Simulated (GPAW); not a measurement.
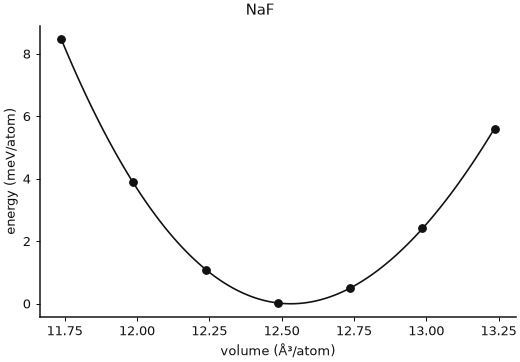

The picture above shows the energy against volume for NaF, space group Fm-3m (No. 225).

Cell as given: a = 3.281 Å, b = 3.281 Å, c = 3.281 Å, α = 60.00°, β = 60.00°, γ = 60.00°; 2 atoms.

Computed with GPAW 26.7.0: PAW DFT in plane waves, on a grid or in atomic orbitals, no spin polarisation; energies at scaled volumes of the given cell, shape and fractions fixed, counted from the fit's minimum, third-order Birch-Murnaghan fit. Level: PBEsol.

- k mesh: 10×10×10
- occupations: Fermi–Dirac
- smearing width: 0.05 eV
- potentials: PAW data sets made by gpaw setup for the functional
- wave cutoff: 800 eV
- program settings: basis pw

This calculation gives: equilibrium volume 12.53 Å³/atom and bulk modulus 49.2 GPa.

Now F is replaced by Cl on all its sites, which gives NaCl in the same structure. The second calculation uses k mesh 8×8×8. How do these quantities change?

The equilibrium volume rises from 12.53 to 22.03 Å³/atom (+76 %) and the bulk modulus falls from 49.2 to 26.1 GPa (−47 %).

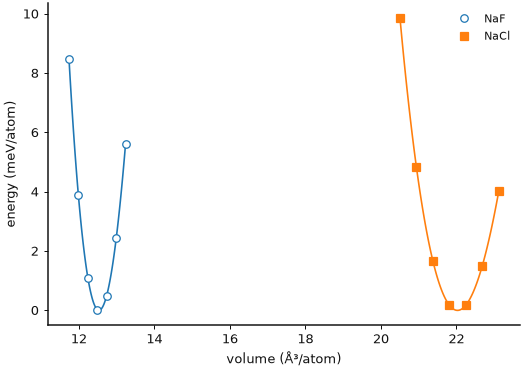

The two results together.

For NaF, limits of the calculation: the fit and the printed pressures may not fully agree, or the minimum may lie near the end of the range.

V0 and the bulk modulus come from third-order Birch–Murnaghan fits.

Timing: of two timed runs behind this (PBEsol equation of state; inputs of 2 atoms), the shorter needed 72 s of wall time and the longer 3.4 min, on one thread of Arm Neoverse N1 or Intel Xeon 6975P-C (Granite Rapids). The hosts were shared with other jobs, which can slow a run.
